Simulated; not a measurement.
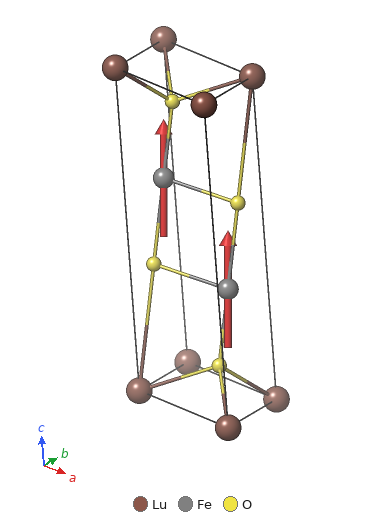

The image is a ball-and-stick drawing of a crystal, viewed slightly off an axis. The frame is the cell (the run's own, in a reduced setting); atoms at its boundary are shown with their periodic copies. Arrows are the site magnetic moments above 0.25 μB (those induced on non-metal atoms are left out); longer means larger, and red and blue are up and down (without spin-orbit coupling the axis itself is arbitrary).

This is the lowest state found for LuFe$_{2}$O$_{4}$. Electronic-structure method: DFT, PAW plane waves, r2SCAN. Parameters: a cutoff energy of 500 eV, k-points about 0.35 Å⁻¹ apart, tetrahedron occupations, collinear spins.

> What do the arrows say about the order?

Ferromagnetic (within this cell). Site moments: 2 Fe +3.6 μB. The net spin moment of the whole cell is 9.0 μB, including what lies between the atoms and on sites without an arrow.

Provenance: a structure as deposited in the Crystallography Open Database, scaled to 103.3 % of the listed volume; not relaxed. A calculation with the program used it as input.

The run behind this (7 atoms in its input) needed 4.5 min of wall time on one thread (processor not recorded). The program was a development build.
